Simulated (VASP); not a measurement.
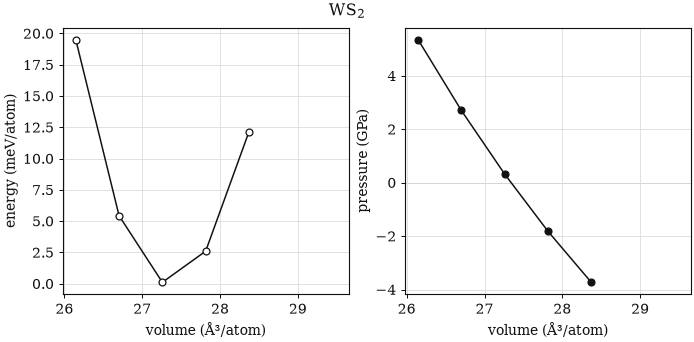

The picture above shows the energy and pressure against volume for WS₂, space group P3m1 (No. 156).

Cell as given: a = 3.183 Å, b = 3.183 Å, c = 28.532 Å, α = 90.00°, β = 90.00°, γ = 120.00°; 9 atoms.

How it was computed, with VASP 6.6.1: plane-wave DFT, no spin polarisation; energies at scaled volumes of the given cell, shape and fractions fixed, counted from the fit's minimum, third-order Birch-Murnaghan fit. Level: PBEsol.

- k mesh: 10×10×1
- occupations: Fermi–Dirac
- smearing width: 0.05 eV
- potentials: VASP PAW PBE potentials, recommended
- wave cutoff: 520 eV

The points at volume 28.93 Å³/atom and 29.48 Å³/atom are left out of the plot. What values does the calculation give there?

```tsv
volume (Å³/atom)	energy (meV/atom)	pressure (GPa)
28.93	27.96	-5.45
29.48	49.43	-6.98
```

Limits of the calculation: the atomic fractions, and in a volume scan the shape, are frozen while scaling, which makes layered, chain and framework solids too stiff.

Wall-clock times with 9 atoms in the input: PBEsol single point, 2 min; PBEsol equation of state (7 runs), 1.9 to 14 min each. They ran on 4 MPI ranks of AMD EPYC 7R13 (Zen 3). The times give a sense of scale, and aren't a controlled comparison. The hosts were shared with other jobs, which can slow a run.
